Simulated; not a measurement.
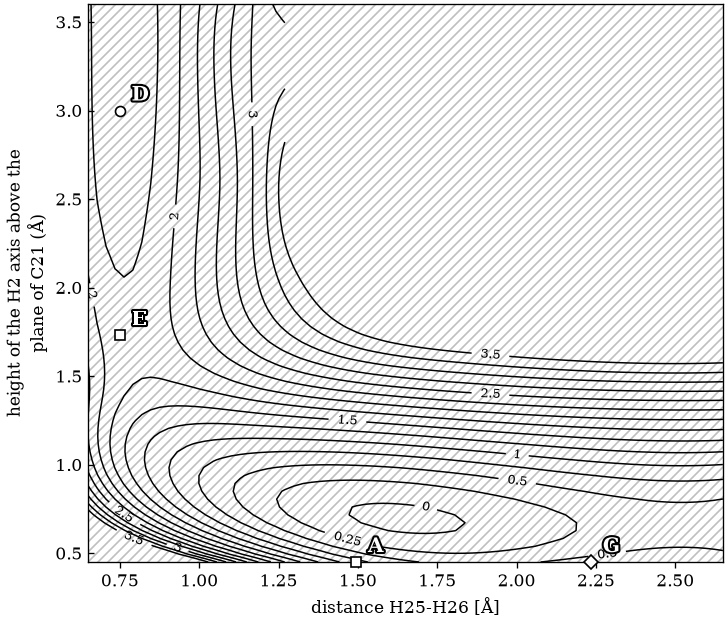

H₂ on a C(100) slab cut from the Fd-3m phase, its upper half relaxed before the scan (24 atoms of substrate and one adsorbate in a 2 × 2 cell). H2 lies flat over one site of a rigid substrate while its bond length and height are varied; it sits over a bridge site, heights counted from the top plane, its axis along the first surface vector. The first coordinate is: distance H25-H26; the second: height of the H2 axis above the plane of C21. The scan uses an 8 × 9 grid. At 15 points there is no value (left out: too close to the surface, or the stretched molecule far from it). Points are written as (first, second). Energies: eV, counted from the lowest grid point. Computed with DFT PBE, scalar-relativistic, plane waves, PAW. Settings: cutoff 420 eV, k-mesh 5×5×1, gaussian smearing 0.05 eV, no spin polarisation.

The picture shows contour lines labelled in eV (none above 3.5), hatched blanks where no value was computed, lettered points. Between grid points the surface is interpolated.

Question: Is G the lowest point of the computed grid?

Answer: No. G lies 0.60 eV above the lowest grid point, which is at (1.495 Å, 0.77 Å).

Question: Rank the lettered points by energy, lowest first.

Answer: G (0.60 eV), A (0.84 eV), D (1.58 eV), E (1.85 eV).

PAW datasets: the set soft_1.

Timing: the run behind this (26 atoms in its input) needed 45 min (wall time) on 2 threads of Arm Neoverse N1. The command was `dft run input.yaml --threads 2 --pin off --max-ram 6144MiB --backend cpu --events-out ev --progress --plain --runs-dir out`. The host was shared, so the time is rough. The program was a development build.
